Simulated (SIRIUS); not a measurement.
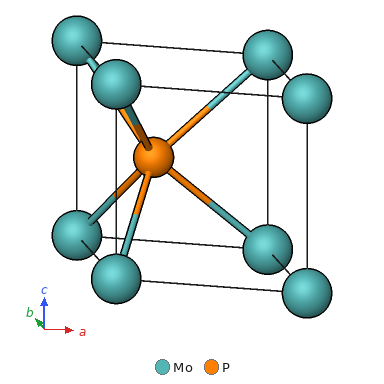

System: MoP, space group P-6m2 (No. 187). The picture shows the conventional cell.

The given structure:
```
Mo P
1.0
     3.22300    0.00000    0.00000
    -1.61150    2.79120    0.00000
     0.00000    0.00000    3.19100
Mo P
1 1
Direct
  0.00000 0.00000 0.00000
  0.33333 0.66667 0.50000
```

Calculation (SIRIUS 7.12.0): plane-wave DFT, no spin polarisation; energies at scaled volumes of the given cell, shape and fractions fixed, counted from the fit's minimum, third-order Birch-Murnaghan fit. Level: PBEsol.

k mesh 10×10×8; occupations Fermi–Dirac; smearing width 0.05 eV; potentials dojo sr pbesol 0.4.1 standard; wave cutoff 1102 eV; density cutoff 4408 eV.

Describe the result: the energy and pressure against volume. The volume takes the values 13.49, 13.78, 14.07, 14.35, 14.64, 14.93, 15.21 Å³/atom.

A third-order Birch–Murnaghan fit gives V0 = 14.13 Å³/atom, B0 = 242 GPa and B′ = 4.4. The energy is 23.51 meV/atom at volume 13.49 Å³/atom and 55.08 meV/atom at 15.21 Å³/atom; the lowest computed point is at volume 14.07 Å³/atom (0.21 meV/atom). The pressure falls from 12.31 GPa at volume 13.49 Å³/atom to −15.22 GPa at 15.21 Å³/atom, and changes sign near 14.13 Å³/atom.

| volume (Å³/atom) | energy (meV/atom) | pressure (GPa) |
| --- | --- | --- |
| 13.49 | 23.51 | 12.31 |
| 13.78 | 6.82 | 6.38 |
| 14.07 | 0.21 | 1.07 |
| 14.35 | 2.62 | −3.70 |
| 14.64 | 13.11 | −7.97 |
| 14.93 | 30.85 | −11.79 |
| 15.21 | 55.08 | −15.22 |

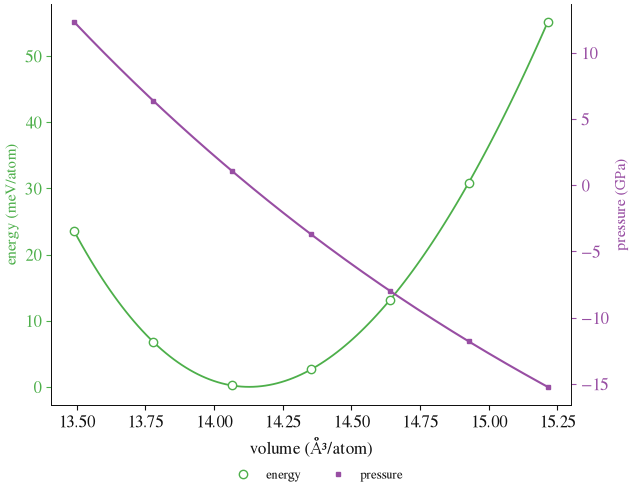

Note: shape and atomic fractions are frozen while scaling, which makes layered, chain and framework solids too stiff.

Timing: the PBEsol equation of state behind this (2 atoms in its input) needed 4.3 min of wall time on one thread of Intel Xeon 6975P-C (Granite Rapids). The host was shared with other jobs, which can slow a run.
